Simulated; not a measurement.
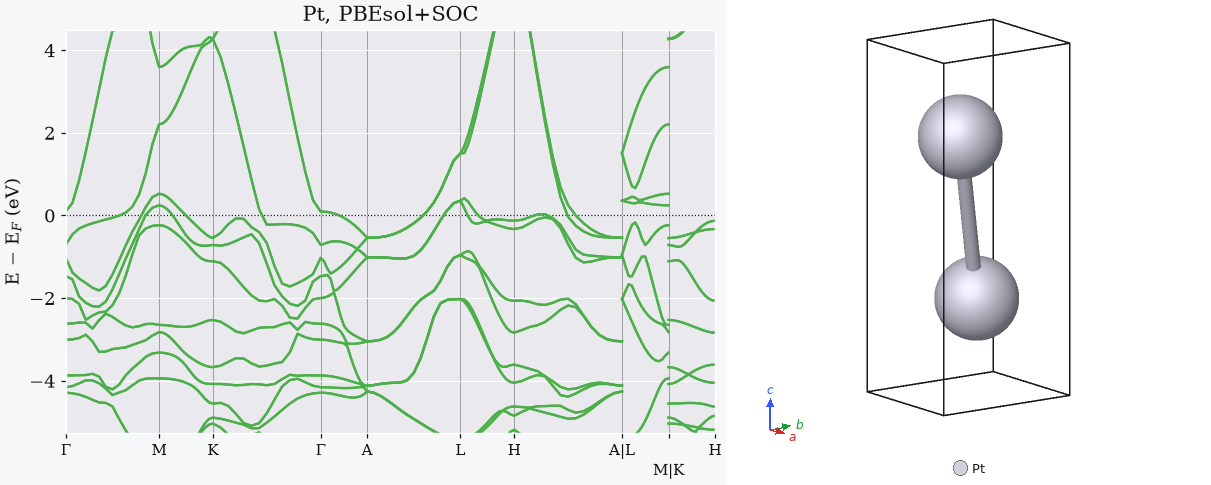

Band structure, beside the structure. Energies are counted from the Fermi level.

Calculation on hcp Pt, space group P6_3/mmc (No. 194), 2 atoms in the cell; a = 2.761 Å, c = 4.792 Å (hexagonal axes).

Level of theory: PBEsol, built-in PAW, spin-orbit coupling, no magnetisation, 11×11×6 k mesh, 420 eV cutoff, Fermi-Dirac smearing of 0.05 eV.

Is there a gap at the Fermi level?

A metal: bands cross the Fermi level along this path.

The PAW data sets were made with another functional. The cell is at −10 GPa in this functional. This isn't the form of Pt at room conditions, which is fcc. Bands are joined in order of energy, so crossings between the computed points show as kinks or gaps.

Time and hardware: the PBEsol band structure with spin-orbit coupling behind this (2 atoms in its input) took 17 s on 2 threads of Arm Neoverse V2, with a peak memory of 0.45 GiB. The host was shared, and the program was a development build.
